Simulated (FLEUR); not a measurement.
System: CuAu (space group P4/mmm).

Calculation (FLEUR MaX-R8.1 (later development tree)): all-electron LAPW DFT, no spin polarisation; energies at scaled volumes of the given cell, shape and fractions fixed, counted from the fit's minimum, third-order Birch-Murnaghan fit. All runs: no spin polarisation.

- k mesh: 9×9×7
- occupations: Fermi–Dirac
- smearing width: 0.05 eV
- potentials: all electron

Describe the result: the energy against volume, with one curve for each functional. The cases: SCAN; LDA.

The fitted equilibrium volumes, smallest first, are LDA 13.774, SCAN 14.210 Å³/atom. The fitted bulk moduli, smallest first, are SCAN 171.9, LDA 194.3 GPa.

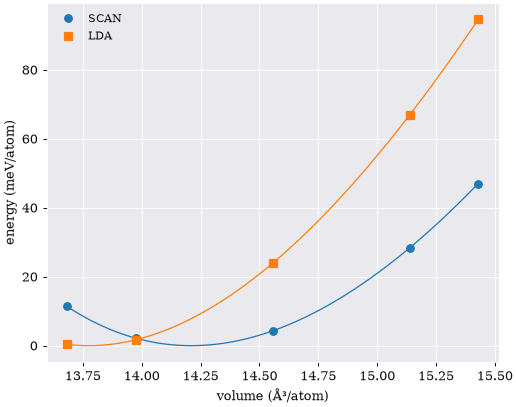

Caveats: spin-orbit coupling left out, heavy elements; the atomic fractions, and in a volume scan the shape, are frozen while scaling, which makes layered, chain and framework solids too stiff.
